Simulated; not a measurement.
**Cd$_{4}$Ag$_{4}$H: density, localisation and related maps**

Input file:

```
crystal:
  lattice:
    - [4.2988050735, -4.2994992034, 0.0]
    - [4.2988050735, 4.2994992034, 0.0]
    - [0.0, 0.0, 4.2982993161]
  atoms:
    - { symbol: Cd, position: [0.25, 0.25, 0.5] }
    - { symbol: Cd, position: [0.25, 0.75, 0.5] }
    - { symbol: Cd, position: [0.75, 0.25, 0.5] }
    - { symbol: Cd, position: [0.75, 0.75, 0.5] }
    - { symbol: Ag, position: [0.5041519802, 0.5041519802, 0.0] }
    - { symbol: Ag, position: [0.5042652405, -0.0042652405, 0.0] }
    - { symbol: Ag, position: [-0.0042652405, 0.5042652405, 0.0] }
    - { symbol: Ag, position: [-0.0041519802, -0.0041519802, 0.0] }
    - { symbol: H, position: [0.25, 0.25, 0.0] }
basis:
  ecutwfc: 420
kpoints:
  mp_grid: { grid: [6, 6, 8] }
hamiltonian:
  xc: pbe
scf:
  occupations: { method: gaussian, width: 0.1 }
output:
  forces: true
  stress: true
  eigenvalues: true
  write_density: true
  write_potential: true
  elf: true
  volumetric_format: npy
relax:
  adjacent_minimum: "off"
  f_tol: 0.025
  max_steps: 70
  cell: { stress_tol: 0.12 }
```

Command:

```sh
dft run input.yaml --threads 2 --pin off --max-ram 5120MiB --backend cpu --events-out ev --progress --plain --runs-dir out
```

Below, planes, directions and counts refer to the conventional cell (a = 6.03 Å, b = 6.03 Å, c = 4.38 Å, α = 90.00°, β = 90.00°, γ = 90.01°).

The fields are those of the run's last geometry, not of the input's.

Space group P4/mmm; a cell that goes back to a database of computed crystals (as listed there, or changed since), not necessarily the ambient phase; computed without spin polarisation.

The calculation used an electronic-structure code, DFT PBE, scalar-relativistic, plane waves, PAW.

The density is the valence pseudo-density of a PAW calculation; it isn't the true density close to the nuclei.

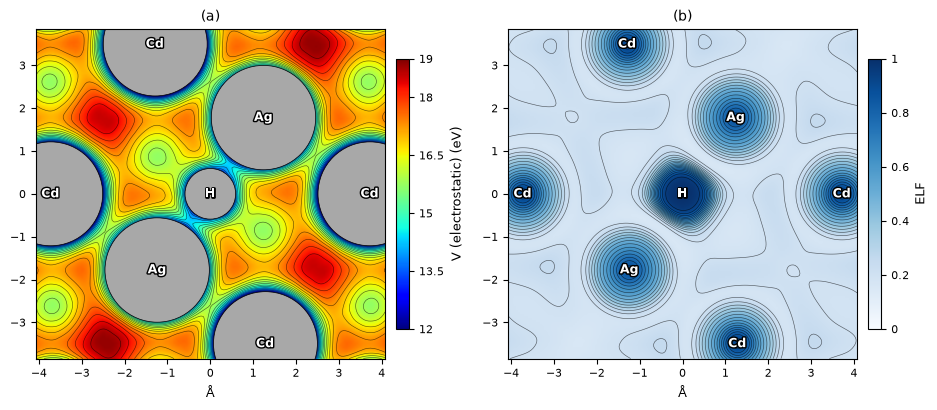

Figure 1. (a) electrostatic potential (local pseudopotential plus Hartree) felt by an electron; (b) ELF on the (111) plane of the conventional cell. Grey discs cover the atomic cores in the potential map.

Question: Describe what can be read from this map.

Answer: Atoms in the plane: Cd, Ag and H. Ag–H (2.17 Å): the ELF climbs to about 1 towards the hydrogen. The features right at Cd and Ag lie inside the PAW spheres, where the map follows smoothed inner orbitals and isn't to be read closely. Outside the cores the potential energy rises away from the atoms and is highest about 2.1 Å from the nearest atoms; its zero is arbitrary.

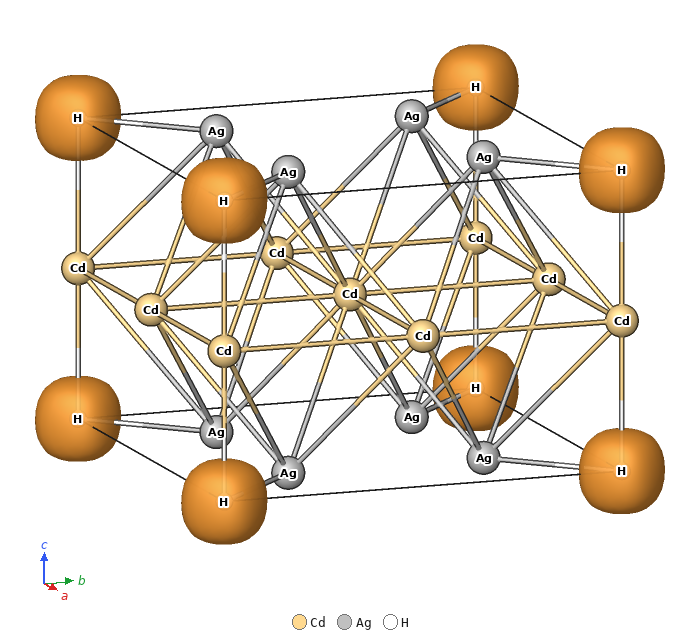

Figure 2. Isosurface of the ELF at 0.65 (orange), seen slightly off an axis. Only the valence region is drawn (cores and ρ < 0.01 e/Å³ removed). Sticks mark near contacts.

Question: Describe the localisation domains.

Answer: At this value the surface marks out one region around a hydrogen nucleus, counted in one cell of 9 atoms. Regions shared between cells count once.


 Cd–H (2.19 Å): the ELF climbs to about 1 towards the hydrogen.

Question: Does the calculation make it a metal, or give it a gap?

Answer: It is gapless in this calculation (a metal or semimetal).

The PBE cell relaxation behind this (9 atoms in its input) took 2.7 min (wall time) on 2 threads of Arm Neoverse V2, with a peak memory of 0.95 GiB. The host was shared, and the program was a development build.
